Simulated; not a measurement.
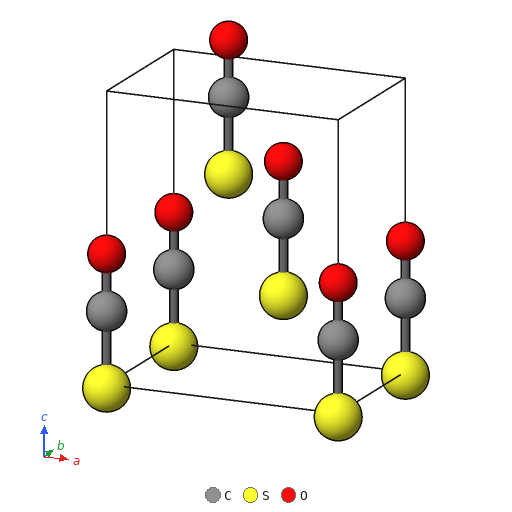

System: CSO, space group R3m (No. 160). The picture shows the conventional cell.

The given structure:
```xyz
3
Lattice="2.6878 -3.1478 -0.0097 2.6878 3.1478 -0.0097 -0.9753 0.0000 4.0144" Properties=species:S:1:pos:R:3 pbc="T T T"
C     2.8791    0.0000    0.9928
S     0.7502    0.0000    3.9604
O     3.7376    0.0000    1.7717
```

Input of one of the runs behind the figure:
```
crystal:
  lattice:
    - [2.6530844171, -3.1748430501, 0.014351357]
    - [2.6530844171, 3.1748430501, 0.014351357]
    - [-0.9268821167, 0.0, 3.9880328122]
  atoms:
    - { symbol: C, position: [0.5810080142, 0.5810080142, 0.2499419266] }
    - { symbol: S, position: [0.317967658, 0.317967658, 0.9897242073] }
    - { symbol: O, position: [0.7768353278, 0.7768353278, 0.4436128661] }
basis:
  ecutwfc: 500
kpoints:
  mp_grid: { grid: [6, 6, 6] }
hamiltonian:
  xc: r2scan
scf:
  occupations: { method: gaussian, width: 0.02 }
output:
  forces: true
  stress: true
  eigenvalues: true
relax:
  adjacent_minimum: "off"
  f_tol: 0.005
  max_steps: 80
  cell: { stress_tol: 0.05 }
```

Run as:
```bash
dft run input.yaml --threads 1 --pin off --max-ram 2560MiB --backend cpu --events-out ev --progress --plain --runs-dir out
```

Computed with an electronic-structure code: third-order Birch-Murnaghan fit to density functional energies at scaled volumes of the given relaxed cell, shape and atoms relaxed at each volume (as far as symmetry leaves them free); energies count from the fitted minimum; plane waves with PAW datasets, Γ-centred k mesh. Level: r2SCAN, no spin polarisation.

```csv
setting,value
wave cutoff,500 eV
k mesh,6×6×6
occupations,Gaussian
smearing width,0.02 eV
```

Predict the energy above the minimum and pressure against volume. The volume takes the values 21.266, 21.945, 22.623, 23.302, 23.981 Å³/atom.

A third-order Birch–Murnaghan fit gives V0 = 22.57 Å³/atom, B0 = 4.03 GPa. The energy above the minimum is 1.1 meV/atom at volume 21.266 Å³/atom and 0.9 meV/atom at 23.981 Å³/atom; the lowest computed point is at volume 22.623 Å³/atom (0.0 meV/atom). The pressure falls from 0.30 GPa at volume 21.266 Å³/atom to −0.19 GPa at 23.981 Å³/atom, and changes sign near 22.57 Å³/atom.

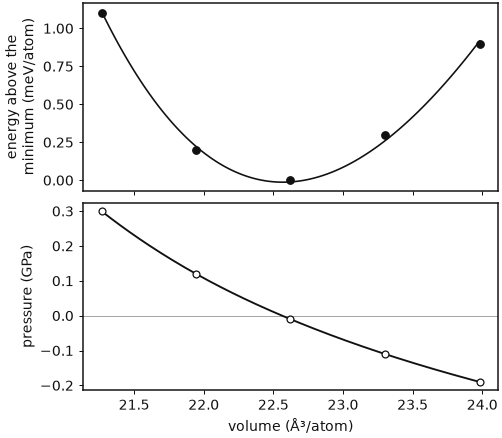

Wall times with 3 atoms in the input, where recorded: r2SCAN fixed-volume relaxation (4 runs), 80 s to 1.7 min each; r2SCAN cell relaxation, 2.3 min. They ran on one thread of Arm Neoverse V1. This isn't a like-for-like benchmark. The hosts were shared, so the times are rough. The program was a development build.
